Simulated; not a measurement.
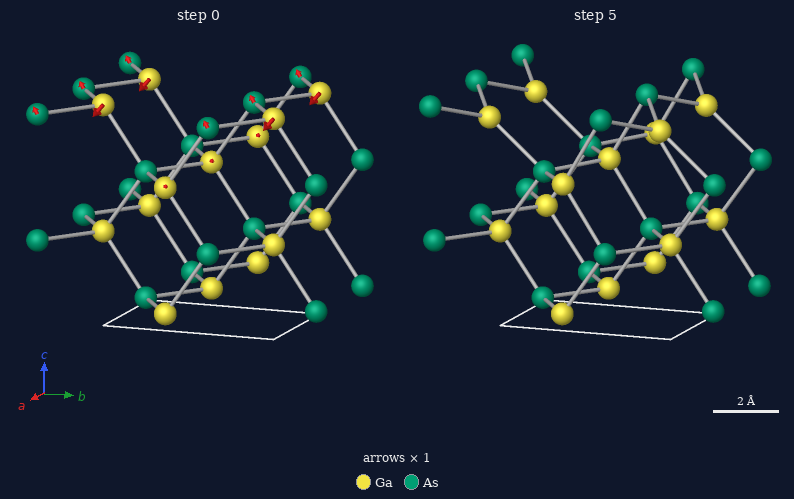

The structure of a slab of composition GaAs (cut from the F-43m phase) before (left) and after (right) a constrained relaxation, at one scale. The red arrows give the displacements, at their true length.

A ball-and-stick model of the cell of the calculation, outlined in the plane, without the vacuum, seen slightly off an axis.

Case: clean slab, lower half held. The slab is the (1 1 0) face of GaAs. 4 atoms are held fixed.

Theory: DFT PBEsol, scalar-relativistic, plane waves, PAW.

The input:
```yaml
crystal:
  lattice:
    - [4.0010046536, 0.0, 0.0]
    - [0.0, 5.6582750442, 0.0]
    - [0.0, 0.0, 23.0015069804]
  atoms:
    - { symbol: Ga, position: [0.5, 0.5, 0.3695410047] }
    - { symbol: As, position: [0.0, 0.25, 0.3695410047] }
    - { symbol: Ga, position: [0.0, 0.0, 0.4565136682] }
    - { symbol: As, position: [0.5, 0.75, 0.4565136682] }
    - { symbol: Ga, position: [0.5, 0.5, 0.5434863318] }
    - { symbol: As, position: [0.0, 0.25, 0.5434863318] }
    - { symbol: Ga, position: [0.0, 0.0, 0.6304589953] }
    - { symbol: As, position: [0.5, 0.75, 0.6304589953] }
basis:
  ecutwfc: 420
kpoints:
  mp_grid: { grid: [7, 5, 1] }
hamiltonian:
  xc: pbesol
scf:
  occupations: { method: gaussian, width: 0.05 }
output:
  forces: true
  eigenvalues: true
  write_density: true
  write_potential: true
  elf: true
  volumetric_format: npy
relax:
  adjacent_minimum: "off"
  f_tol: 0.03
  max_steps: 70
  constraints: [{ sites: [0, 1, 2, 3] }]
efield:
  axis: 3
  dipole_correction: true
  ramp_width: 0.04
```

Launched with:
```bash
dft run input.yaml --threads 2 --pin off --max-ram 5120MiB --backend cpu --events-out ev --progress --plain --runs-dir out
```

Q: Summarise the run.

A: Over 4 accepted moves (5 points after the start) the energy falls by 0.557 eV per cell of the calculation. Largest force component left free by the constraints: 1.2 eV/Å at the start, 0.019 eV/Å at the end. 1 step only repeated the SCF at the same geometry. The atom that moves furthest is Ga7 (0.54 Å at 40° to the normal (−c side)). Largest moves by element: Ga 0.54 Å, As 0.27 Å. The lattice vectors keep their values. Near-neighbour distances that change, for instance: As4–Ga5 2.450 → 2.528 Å, As6–Ga7 2.450 → 2.404 Å, Ga7–As8 2.450 → 2.423 Å, Ga3–As6 2.450 → 2.477 Å. Bond angles that change, for instance: Ga5–As8–Ga7 109.5° → 91.2°, Ga3–As6–Ga7 109.5° → 95.1°, As6–Ga7–As8 109.5° → 123.4°. Cost: 2.3 min on 2 threads of Intel(R) Xeon(R) Platinum 8488C (Sapphire Rapids), with other jobs on the host, peak memory 1 GiB.
